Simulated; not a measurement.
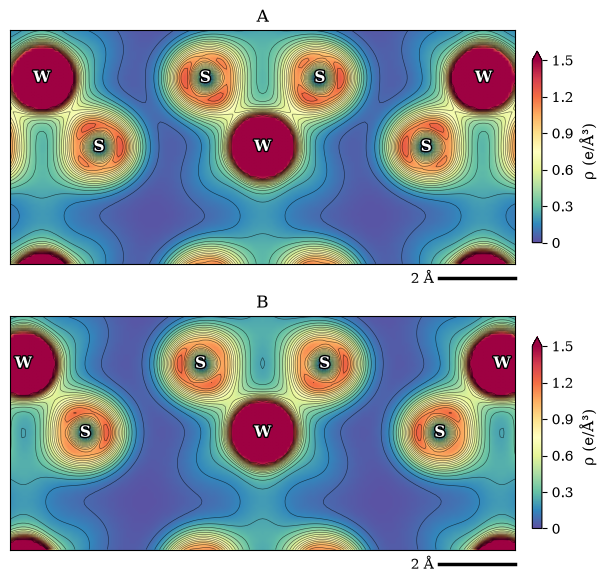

WS₂. The valence pseudo-density of two cells that differ in size and shape, on the (110) plane of each (indices in the axes of the calculation cell), at one length scale and on one colour scale; one has 16.7 and the other 18.1 Å³ an atom.

Space group P6₃/mmc.

Method: DFT PBE+D3(BJ), scalar-relativistic, plane waves, PAW.

The density is the valence pseudo-density of a PAW calculation; it isn't the true density close to the nuclei.

The larger cell:

```cif
data_structure
_symmetry_space_group_name_H-M 'P 1'
_symmetry_Int_Tables_number 1
_cell_length_a 3.1542
_cell_length_b 3.1542
_cell_length_c 12.6255
_cell_angle_alpha 90.000
_cell_angle_beta 90.000
_cell_angle_gamma 120.000
_cell_volume 108.78
loop_
_atom_site_label
_atom_site_type_symbol
_atom_site_fract_x
_atom_site_fract_y
_atom_site_fract_z
_atom_site_occupancy
W1 W 0.33333 0.66667 0.25000 1
W2 W 0.66667 0.33333 0.75000 1
S1 S 0.33333 0.66667 0.62029 1
S2 S 0.66667 0.33333 0.12029 1
S3 S 0.33333 0.66667 0.87971 1
S4 S 0.66667 0.33333 0.37971 1
```

The smaller cell: a = 3.154 Å, b = 3.154 Å, c = 11.654 Å, α = 90.00°, β = 90.00°, γ = 120.00°.

Q: Which panel shows the smaller cell, and what does the compression change?

A: Panel A is the smaller cell, by 8 % in volume. From the larger cell to the smaller, the shortest W–S contact goes from 2.45 to 2.37 Å, and the density at its midpoint from 0.59 to 0.68 e/Å³; the pressure goes from −6 to 8 GPa; the Kohn–Sham gap goes from 1.0 eV to 0.67 eV.

Of two timed runs behind this (PBE+D3(BJ) single point; inputs of 6 atoms), the shorter took 5 s of wall time and the longer 5.4 s, on 2 threads of Arm Neoverse V2. Launch command: `dft run input.yaml --threads 2 --pin off --max-ram 5120MiB --backend cpu --events-out ev --progress --plain --runs-dir out`. The hosts were shared with other jobs. The program was a development build.
